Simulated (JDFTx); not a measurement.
**Geometry relaxation of Ga (part 3 of 3)**

The same run, continued: Ga (2 atoms in the cell); Kohn-Sham DFT of a periodic cell, SCAN, SG15-PBE-1.2, no spin polarisation (JDFTx 1.7.0 (patched build)); cutoff 1088.45 eV, 2×2×2 k-mesh, fermi-dirac of 0.05 eV. The structure derives from an entry of the Crystallography Open Database. The settings are looser than a standard set-up, so the numbers are not reference values.

Geometry of the input (Å; fractional positions):
```
1.4500  -4.0650  0.0000
1.4500  4.0650  0.0000
0.0000  0.0000  3.1700
Ga 0.1330  0.8670  0.7500
Ga 0.8670  0.1330  0.2500
```

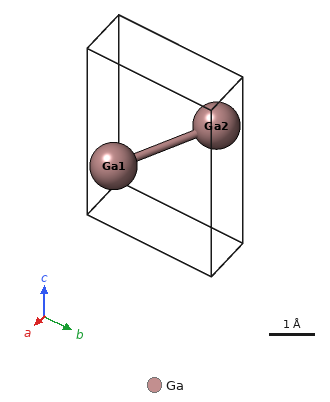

**Figure 1.** The geometry at step 5 of the log (ball-and-stick view of the reduced cell, seen slightly off an axis; atoms are numbered from 1 in the order of the input).

### What the program printed, continued
```
# Energy components:
   Eewald =      -99.1354742954661390
       EH =       37.3115429992662584
     Eloc =      -86.8178487073161449
      Enl =      -84.6132578921904610
      Exc =      -17.0319930939369755
       KE =      119.9469066629392557
-------------------------------------
     Etot =     -130.3401243267042275
       TS =        0.0000000032060414
-------------------------------------
        F =     -130.3401243299102816

LatticeMinimize: Iter:   6  F: -130.340124329910282  |grad|_K:  5.777e-04  alpha:  1.000e+00  linmin: -7.597e-01

-------- Electronic minimization -----------
Will mix electronic and kinetic density at each iteration.
	FillingsUpdate:  mu: +0.471574308  nElectrons: 26.000000
	FillingsUpdate:  mu: +0.472974637  nElectrons: 26.000000
SCF: Cycle:  0   F: -130.340116131174312   dF: -4.335e-04   |Residual|: 7.032e-02   |deigs|: 1.726e-05
	FillingsUpdate:  mu: +0.472910780  nElectrons: 26.000000
SCF: Cycle:  1   F: -130.340122574855087   dF: -6.444e-06   |Residual|: 3.702e-02   |deigs|: 7.786e-04
	FillingsUpdate:  mu: +0.472879995  nElectrons: 26.000000
[... 8 further cycles ...]
SCF: Cycle: 10   F: -130.340127796340823   dF: -4.203e-10   |Residual|: 2.610e-05   |deigs|: 2.557e-06
	FillingsUpdate:  mu: +0.472981915  nElectrons: 26.000000
SCF: Cycle: 11   F: -130.340127796509620   dF: -1.688e-10   |Residual|: 1.775e-05   |deigs|: 6.019e-07
SCF: Converged (|Delta E|<1.000000e-09 for 2 iters).

Setting wave functions to eigenvectors of Hamiltonian
# Lattice vectors:
R =
[      2.93131      2.93131            0  ]
[     -6.58083      6.58083            0  ]
[            0            0      5.83158  ]
unit cell volume = 224.988

# Strain tensor in Cartesian coordinates:
[    0.0697819            0            0  ]
[            0    -0.143315            0  ]
[            0            0   -0.0265168  ]

# Stress tensor in Cartesian coordinates [Eh/a0^3]:
[  1.34869e-06            0            0  ]
[            0   3.1545e-06            0  ]
[            0            0 -1.40828e-06  ]

# Ionic positions in lattice coordinates:
ion Ga   0.148878667014964   0.851121332985037   0.750000000000000 1
ion Ga   0.851121332985037   0.148878667014964   0.250000000000000 1

# Forces in Cartesian coordinates:
force Ga   0.000000000000000   0.000025889759248  -0.000000000000000 1
force Ga   0.000000000000000  -0.000025889759248   0.000000000000000 1

# Energy components:
   Eewald =      -99.1793167714574508
       EH =       37.2845510071827135
     Eloc =      -86.7475367530097543
      Enl =      -84.6120393239118016
      Exc =      -17.0326104143328685
       KE =      119.9468244623023168
-------------------------------------
     Etot =     -130.3401277932268556
       TS =        0.0000000032827541
-------------------------------------
        F =     -130.3401277965096199

LatticeMinimize: Iter:   7  F: -130.340127796509620  |grad|_K:  1.370e-04  alpha:  1.000e+00  linmin: -9.825e-01

-------- Electronic minimization -----------
Will mix electronic and kinetic density at each iteration.
	FillingsUpdate:  mu: +0.472981915  nElectrons: 26.000000
	FillingsUpdate:  mu: +0.473372904  nElectrons: 26.000000
SCF: Cycle:  0   F: -130.340124894711238   dF: -3.783e-05   |Residual|: 2.289e-02   |deigs|: 1.599e-06
	FillingsUpdate:  mu: +0.473361337  nElectrons: 26.000000
SCF: Cycle:  1   F: -130.340127002423657   dF: -2.108e-06   |Residual|: 1.177e-02   |deigs|: 2.750e-04
	FillingsUpdate:  mu: +0.473346204  nElectrons: 26.000000
[... 6 further cycles ...]
SCF: Cycle:  8   F: -130.340127992936459   dF: -4.845e-10   |Residual|: 3.619e-05   |deigs|: 2.318e-06
	FillingsUpdate:  mu: +0.473383063  nElectrons: 26.000000
SCF: Cycle:  9   F: -130.340127993101277   dF: -1.648e-10   |Residual|: 1.259e-05   |deigs|: 3.418e-07
SCF: Converged (|Delta E|<1.000000e-09 for 2 iters).

Setting wave functions to eigenvectors of Hamiltonian
# Lattice vectors:
R =
[      2.93078      2.93078            0  ]
[     -6.57841      6.57841            0  ]
[            0            0      5.83244  ]
unit cell volume = 224.897

# Strain tensor in Cartesian coordinates:
[    0.0695871            0            0  ]
[            0    -0.143631            0  ]
[            0            0   -0.0263744  ]

# Stress tensor in Cartesian coordinates [Eh/a0^3]:
[  5.70138e-08            0            0  ]
[            0  4.00771e-09            0  ]
[            0            0 -3.47055e-07  ]

# Ionic positions in lattice coordinates:
ion Ga   0.148870311249707   0.851129688750293   0.750000000000000 1
ion Ga   0.851129688750293   0.148870311249707   0.250000000000000 1

# Forces in Cartesian coordinates:
force Ga   0.000000000000000   0.000013481150680  -0.000000000000000 1
force Ga  -0.000000000000000  -0.000013481150680   0.000000000000000 1

# Energy components:
   Eewald =      -99.1942287570427794
       EH =       37.2752400661864911
     Eloc =      -86.7234735297317201
      Enl =      -84.6116680394038667
      Exc =      -17.0328057103652526
       KE =      119.9468079805379546
-------------------------------------
     Etot =     -130.3401279898191945
       TS =        0.0000000032820852
-------------------------------------
        F =     -130.3401279931012766

LatticeMinimize: Iter:   8  F: -130.340127993101277  |grad|_K:  2.281e-05  alpha:  1.000e+00  linmin: -4.526e-01

-------- Electronic minimization -----------
Will mix electronic and kinetic density at each iteration.
	FillingsUpdate:  mu: +0.473383063  nElectrons: 26.000000
	FillingsUpdate:  mu: +0.473363519  nElectrons: 26.000000
SCF: Cycle:  0   F: -130.340127693696559   dF: -1.791e-06   |Residual|: 3.372e-03   |deigs|: 8.161e-08
	FillingsUpdate:  mu: +0.473373504  nElectrons: 26.000000
SCF: Cycle:  1   F: -130.340127942938722   dF: -2.492e-07   |Residual|: 1.398e-03   |deigs|: 2.303e-05
	FillingsUpdate:  mu: +0.473375920  nElectrons: 26.000000
[... 4 further cycles ...]
SCF: Cycle:  6   F: -130.340127996651745   dF: -4.143e-10   |Residual|: 9.709e-06   |deigs|: 6.612e-07
	FillingsUpdate:  mu: +0.473375852  nElectrons: 26.000000
SCF: Cycle:  7   F: -130.340127996691791   dF: -4.005e-11   |Residual|: 5.515e-06   |deigs|: 2.205e-07
SCF: Converged (|Delta E|<1.000000e-09 for 2 iters).

Setting wave functions to eigenvectors of Hamiltonian
# Lattice vectors:
R =
[      2.93074      2.93074            0  ]
[     -6.57839      6.57839            0  ]
[            0            0      5.83263  ]
unit cell volume = 224.901

# Strain tensor in Cartesian coordinates:
[    0.0695713            0            0  ]
[            0    -0.143632            0  ]
[            0            0   -0.0263428  ]

# Stress tensor in Cartesian coordinates [Eh/a0^3]:
[  9.70764e-08            0            0  ]
[            0  1.33292e-07            0  ]
[            0            0  6.57634e-08  ]

# Ionic positions in lattice coordinates:
ion Ga   0.148866088672169   0.851133911327831   0.750000000000000 1
ion Ga   0.851133911327831   0.148866088672169   0.250000000000000 1

# Forces in Cartesian coordinates:
force Ga   0.000000000000000  -0.000003124196139  -0.000000000000000 1
force Ga   0.000000000000000   0.000003124196139   0.000000000000000 1

# Energy components:
   Eewald =      -99.1940245528116975
       EH =       37.2752096848824550
     Eloc =      -86.7236299544318854
      Enl =      -84.6116837440818443
      Exc =      -17.0327899114789965
       KE =      119.9467904845132011
-------------------------------------
     Etot =     -130.3401279934087995
       TS =        0.0000000032829985
-------------------------------------
        F =     -130.3401279966917912

LatticeMinimize: Iter:   9  F: -130.340127996691791  |grad|_K:  7.711e-06  alpha:  1.000e+00  linmin:  1.305e-01
LatticeMinimize: Converged (|Delta F|<1.000000e-06 for 2 iters).

Dumping 'run.eigStats' ...
	eMin: -0.091908 at state 0 ( [ +0.000000 +0.000000 +0.000000 ] spin 0 )
	HOMO: +0.445157 at state 0 ( [ +0.000000 +0.000000 +0.000000 ] spin 0 )
	mu  : +0.473376
	LUMO: +0.502869 at state 2 ( [ +0.000000 +0.500000 +0.000000 ] spin 0 )
	eMax: +1.130925 at state 5 ( [ +0.500000 +0.500000 +0.500000 ] spin 0 )
	HOMO-LUMO gap: +0.057712
	Optical gap  : +0.074827 at state 0 ( [ +0.000000 +0.000000 +0.000000 ] spin 0 )
Done!
```

### Trajectory as extended XYZ (Å, eV, eV/Å), 10 frames, from step=0 to step=9
```
2
Lattice="1.4500 -4.0650 0.0000 1.4500 4.0650 0.0000 0.0000 0.0000 3.1700" Properties=species:S:1:pos:R:3:forces:R:3 step=0 energy=-3545.86291
Ga    1.4500    2.9837    2.3775    0.0000  -0.9606   0.0000
Ga    1.4500   -2.9837    0.7925    0.0000   0.9606   0.0000
2
Lattice="1.4867 -3.9131 0.0000 1.4867 3.9131 0.0000 0.0000 0.0000 3.0875" Properties=species:S:1:pos:R:3:forces:R:3 step=1 energy=-3546.35570
Ga    1.4867    2.7416    2.3156    0.0000  -0.0476   0.0000
Ga    1.4867   -2.7416    0.7719    0.0000   0.0476   0.0000
2
Lattice="1.5193 -3.7427 0.0000 1.5193 3.7427 0.0000 0.0000 0.0000 3.0812" Properties=species:S:1:pos:R:3:forces:R:3 step=2 energy=-3546.58780
Ga    1.5193    2.6073    2.3109    0.0000   0.2772   0.0000
Ga    1.5193   -2.6073    0.7703    0.0000  -0.2772   0.0000
2
Lattice="1.5395 -3.6145 0.0000 1.5395 3.6145 0.0000 0.0000 0.0000 3.0817" Properties=species:S:1:pos:R:3:forces:R:3 step=3 energy=-3546.69164
Ga    1.5395    2.5593    2.3112    0.0000  -0.3108   0.0000
Ga    1.5395   -2.5593    0.7704    0.0000   0.3108   0.0000
2
Lattice="1.5568 -3.4853 0.0000 1.5568 3.4853 0.0000 0.0000 0.0000 3.0742" Properties=species:S:1:pos:R:3:forces:R:3 step=4 energy=-3546.73426
Ga    1.5568    2.4415    2.3057    0.0000   0.1007   0.0000
Ga    1.5568   -2.4415    0.7686    0.0000  -0.1007   0.0000
2
Lattice="1.5517 -3.4924 0.0000 1.5517 3.4924 0.0000 0.0000 0.0000 3.0834" Properties=species:S:1:pos:R:3:forces:R:3 step=5 energy=-3546.73526
Ga    1.5517    2.4530    2.3125    0.0000  -0.0095   0.0000
Ga    1.5517   -2.4530    0.7708    0.0000   0.0095   0.0000
2
Lattice="1.5517 -3.4874 0.0000 1.5517 3.4874 0.0000 0.0000 0.0000 3.0843" Properties=species:S:1:pos:R:3:forces:R:3 step=6 energy=-3546.73547
Ga    1.5517    2.4490    2.3133    0.0000  -0.0005   0.0000
Ga    1.5517   -2.4490    0.7711    0.0000   0.0005   0.0000
2
Lattice="1.5512 -3.4824 0.0000 1.5512 3.4824 0.0000 0.0000 0.0000 3.0859" Properties=species:S:1:pos:R:3:forces:R:3 step=7 energy=-3546.73556
Ga    1.5512    2.4455    2.3145    0.0000   0.0013   0.0000
Ga    1.5512   -2.4455    0.7715    0.0000  -0.0013   0.0000
2
Lattice="1.5509 -3.4811 0.0000 1.5509 3.4811 0.0000 0.0000 0.0000 3.0864" Properties=species:S:1:pos:R:3:forces:R:3 step=8 energy=-3546.73557
Ga    1.5509    2.4447    2.3148    0.0000   0.0007   0.0000
Ga    1.5509   -2.4447    0.7716    0.0000  -0.0007   0.0000
2
Lattice="1.5509 -3.4811 0.0000 1.5509 3.4811 0.0000 0.0000 0.0000 3.0865" Properties=species:S:1:pos:R:3:forces:R:3 step=9 energy=-3546.73557
Ga    1.5509    2.4447    2.3149    0.0000  -0.0002   0.0000
Ga    1.5509   -2.4447    0.7716    0.0000   0.0002   0.0000
```

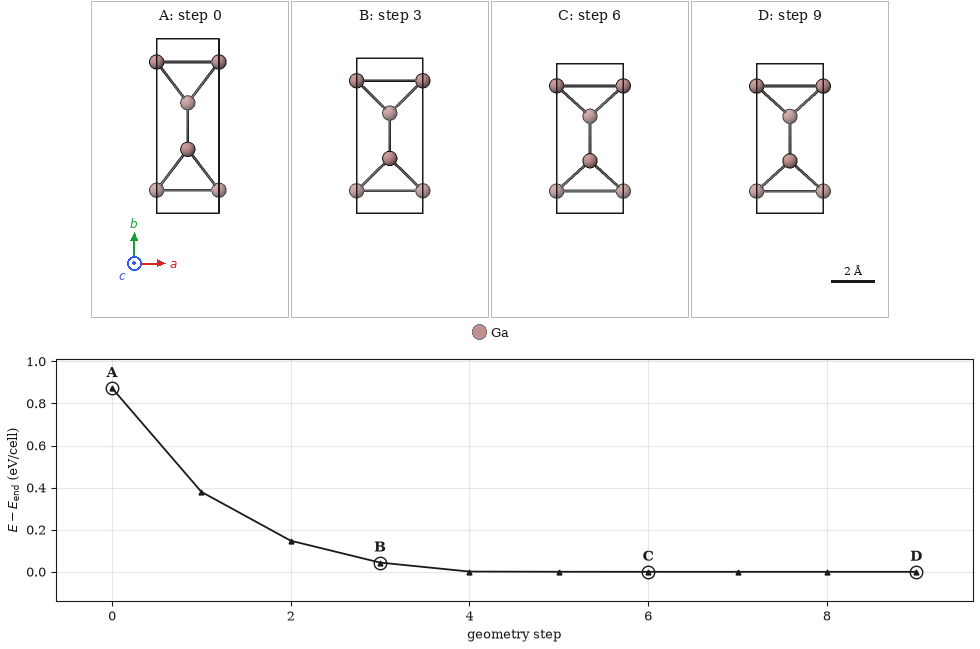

**Figure 2.** Frames of the relaxation (ball-and-stick view of the cell 2 times as large as that of the calculation, set on its symmetry axes, along the c axis) above the curves, on which the letters mark them (steps are counted from 0).

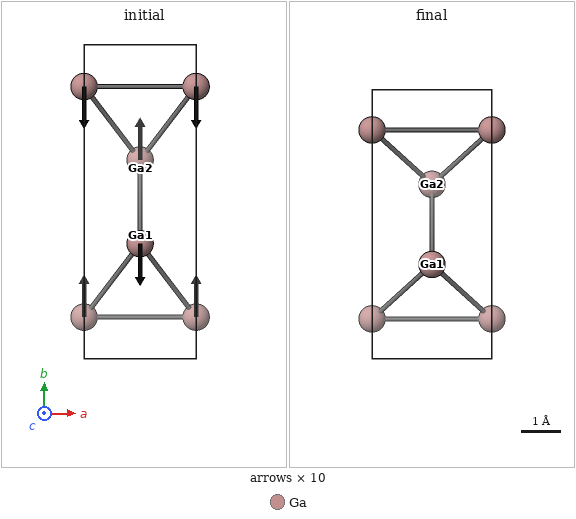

**Figure 3.** Before (left) and after (right) the relaxation, at one scale (ball-and-stick view of the cell 2 times as large as that of the calculation, set on its symmetry axes, along the c axis). The black arrows give the displacements (without the part carried along by the change of the cell), magnified 10 times. The energy falls by 0.873 eV per cell of the calculation in 9 geometry steps. Largest force component: 0.96 eV/Å at the start, 0.00016 eV/Å at the end. The largest moves relative to the cell, 0.11 Å, are those of Ga1 and Ga2. The drawn cell changes as follows: a 2.900 → 3.102 Å (+7.0 %), b 8.130 → 6.962 Å (−14.4 %), c 3.170 → 3.086 Å (−2.6 %); the volume changes by −10.8 %. Among the contacts that change: Ga1–Ga2 2.869 → 2.602 Å, Ga1–Ga1 2.900 → 3.102 Å. The space group stays Cmcm (No. 63). (Atoms are counted from 1 in the order of the input.)

A run of the SCAN cell relaxation behind this (2 atoms in its input) needed 6.4 min (wall time) on one thread of Intel Xeon 6975P-C (Granite Rapids). Command: `jdftx -c 1 -i Ga.in -o Ga.out`. The host was shared with other jobs.
